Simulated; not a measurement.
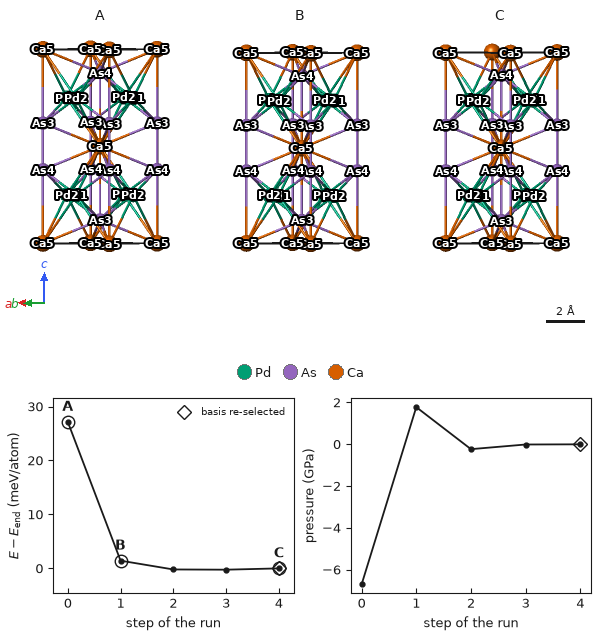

Frames of a relaxation of a crystal of CaAs$_{2}$Pd$_{2}$ (set up in I4/mmm), marked on the history of the run. A ball-and-stick model of the conventional cell (2 times the calculation's cell), seen from a free direction. Lengths and directions refer to the drawn axes.

The run lets cell and atoms move.

All numbers below come from Kohn-Sham DFT of a periodic cell, PBEsol with D3(BJ), built-in PAW.

The input:
```yaml
crystal:
  lattice:
    - [-2.1548951894, 2.1548951894, 5.1133625126]
    - [2.1548951894, -2.1548951894, 5.1133625126]
    - [2.1548951894, 2.1548951894, -5.1133625126]
  atoms:
    - { symbol: Pd, position: [0.25, 0.75, 0.5] }
    - { symbol: Pd, position: [0.75, 0.25, 0.5] }
    - { symbol: As, position: [0.62025268, 0.62025268, 0.0] }
    - { symbol: As, position: [0.37974732, 0.37974732, 0.0] }
    - { symbol: Ca, position: [0.0, 0.0, 0.0] }
hamiltonian:
  xc: pbesol
  pseudopotentials: { kind: paw }
  dispersion: d3bj
kpoints:
  mp_grid: { grid: [9, 9, 9] }
scf:
  occupations: { method: fermi_dirac, width: 0.05 }
output:
  forces: true
  stress: true
relax:
  f_tol: 0.01
  max_steps: 40
  cell: { stress_tol: 0.05 }
```

Launched with:
```bash
dft run input.yaml --threads 2 --pin off --max-ram 5632MiB --backend cpu --events-out ev --progress --plain --runs-dir out
```

Question: What happens along the run?

Answer: After 3 accepted moves (4 points after the start) the energy has fallen by 27.1 meV per atom. Largest force component: 0.23 eV/Å at the start, 0.006 eV/Å at the end. Pressure: −6.71 GPa at the start and 0.00 GPa at the end. The SCF was repeated once at an unchanged geometry on a basis and grid sized afresh for the cell, which shifted the energy by 0.2 meV per atom at most. The largest moves relative to the cell, 0.011 Å, are those of As3 and As4. As4 goes along +c. Pd and Ca stay in place. The volume changes by −6.5 %, with a = b 4.310 → 4.203 Å (−2.5 %), c 10.227 → 10.054 Å (−1.7 %). Among the contacts that change: As3–Ca5 3.286 → 3.204 Å, Pd1–Ca5 3.344 → 3.276 Å, As3–As4 2.460 → 2.396 Å, As3–Ca5 (another image) 3.884 → 3.829 Å. The space group stays I4/mmm (No. 139). Cost: 21 s on 2 threads of Intel(R) Xeon(R) 6975P-C (Granite Rapids), on a shared host, peak memory 0.64 GiB. Energy changes below include the shifts from bases selected anew. From step 0 to 1: volume −7.7 %, energy −25.7 meV per atom. From step 1 to 4: volume +1.3 %, energy −1.4 meV per atom.

```tsv
step	E − E(0), meV/atom	largest force component, eV/Å	pressure, GPa	volume, Å³/atom	note
0	0.00	0.2340	-6.71	18.995	
1	-25.72	0.2659	1.78	17.528	
2	-27.35	0.0198	-0.23	17.798	
3	-27.39	0.0058	-0.01	17.761	
4	-27.15	0.0060	0.00	17.761	same geometry, new basis
```
